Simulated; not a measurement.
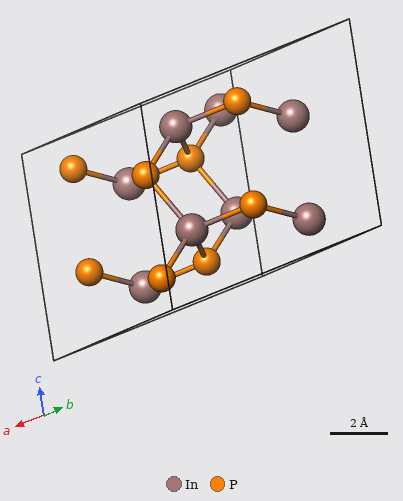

Starting frame of a dynamics run of a 16-atom cell of InP (set up in P6_3mc). A ball-and-stick model of the simulation cell, seen from a free direction. Bonds to atoms that aren't drawn are left out.

Computed with DFT PBE, scalar-relativistic, plane waves, PAW.

Input
```yaml
crystal:
  lattice:
    - [2.0978574197, -3.6335956381, -6.8852893376]
    - [2.0978574197, -3.6335956381, 6.8852893376]
    - [-8.3914296791, 1.0e-10, 0.0]
  atoms:
    - { symbol: In, position: [0.0832352083, 0.5834314583, 0.1666666667] }
    - { symbol: In, position: [0.5832352083, 0.0834314583, 0.1666666667] }
    - { symbol: In, position: [0.0832352083, 0.5834314583, 0.6666666667] }
    - { symbol: In, position: [0.5832352083, 0.0834314583, 0.6666666667] }
    - { symbol: In, position: [0.1665685417, 0.1667647917, 0.3333333333] }
    - { symbol: In, position: [0.6665685417, 0.6667647917, 0.3333333333] }
    - { symbol: In, position: [0.1665685417, 0.1667647917, 0.8333333333] }
    - { symbol: In, position: [0.6665685417, 0.6667647917, 0.8333333333] }
    - { symbol: P, position: [0.8959309583, 0.7707357083, 0.1666666667] }
    - { symbol: P, position: [0.3959309583, 0.2707357083, 0.1666666667] }
    - { symbol: P, position: [0.8959309583, 0.7707357083, 0.6666666667] }
    - { symbol: P, position: [0.3959309583, 0.2707357083, 0.6666666667] }
    - { symbol: P, position: [0.9792642917, 0.3540690417, 0.3333333333] }
    - { symbol: P, position: [0.4792642917, 0.8540690417, 0.3333333333] }
    - { symbol: P, position: [0.9792642917, 0.3540690417, 0.8333333333] }
    - { symbol: P, position: [0.4792642917, 0.8540690417, 0.8333333333] }
basis:
  ecutwfc: 420
kpoints:
  mp_grid: { grid: [2, 2, 2], shift: [0.5, 0.5, 0.5] }
hamiltonian:
  xc: pbe
scf:
  occupations: { method: fermi_dirac, width: 0.0689 }
  lower_state_search: "off"
  convergence: { dr2_threshold: 1.0e-07 }
output:
  forces: true
  stress: true
md:
  timestep: 3.0
  n_steps: 31
  ensemble: npt_langevin
  temperature: 800.0
  initial_velocities: maxwell_boltzmann
  seed: 81477
  friction: 0.02
  pressure: 0.0
```

Command:
```bash
dft run input.yaml --threads 4 --pin off --max-ram 5120MiB --backend cpu --events-out ev --progress --plain --runs-dir out
```

### What does the trajectory do?

Over the second half the temperature averages 707 K (spread ±72 K). The potential energy in the second half lies on average 66.3 meV per atom above the first frame. The mean pressure there is 0.5 GPa. The volume ends +1.5 % from the start. In the second half of the run the atoms are, in the root-mean-square, this far from where they began (common drift taken out): P 0.20 Å, In 0.20 Å. The run lasts only 93 fs, too short to tell vibration from diffusion. The conserved quantity stays between −0.0034 and 0.27 meV per atom of its start. A straight-line fit has a slope that amounts to −0.066 meV per atom over 93 fs (under 0.1 % of the mean kinetic energy), and the ripple about it is 0.7 % of the kinetic energy's fluctuation. With a drift under 2 % and a ripple under 7 %, the integration is accurate.

Along the run (each row but the first and the last is the mean over the interval that it begins):

```json
{"time (fs)": "0.0", "potential energy (meV/atom)": "0.0", "T (K)": "750", "p (GPa)": "0.8"}
{"time (fs)": "9.0", "potential energy (meV/atom)": "20.6", "T (K)": "593", "p (GPa)": "0.9"}
{"time (fs)": "18.0", "potential energy (meV/atom)": "46.8", "T (K)": "598", "p (GPa)": "1.2"}
{"time (fs)": "27.0", "potential energy (meV/atom)": "60.6", "T (K)": "518", "p (GPa)": "1.1"}
{"time (fs)": "36.0", "potential energy (meV/atom)": "60.5", "T (K)": "667", "p (GPa)": "1.0"}
{"time (fs)": "45.0", "potential energy (meV/atom)": "60.6", "T (K)": "752", "p (GPa)": "0.9"}
{"time (fs)": "54.0", "potential energy (meV/atom)": "65.0", "T (K)": "677", "p (GPa)": "0.8"}
{"time (fs)": "63.0", "potential energy (meV/atom)": "67.6", "T (K)": "698", "p (GPa)": "0.7"}
{"time (fs)": "72.0", "potential energy (meV/atom)": "67.9", "T (K)": "759", "p (GPa)": "0.5"}
{"time (fs)": "81.0", "potential energy (meV/atom)": "66.1", "T (K)": "716", "p (GPa)": "0.2"}
{"time (fs)": "90.0", "potential energy (meV/atom)": "67.6", "T (K)": "602", "p (GPa)": "0.1"}
```

The paths of the atoms, magnified 2 times:

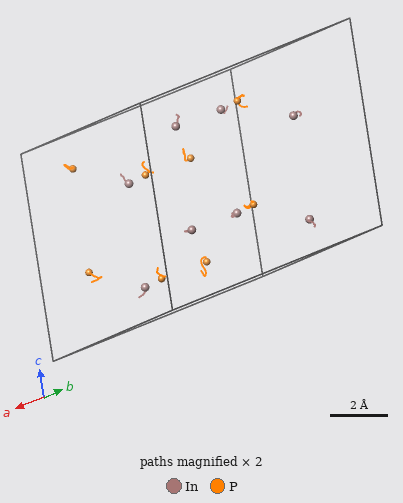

The run took roughly 4 core-minutes on a shared host.
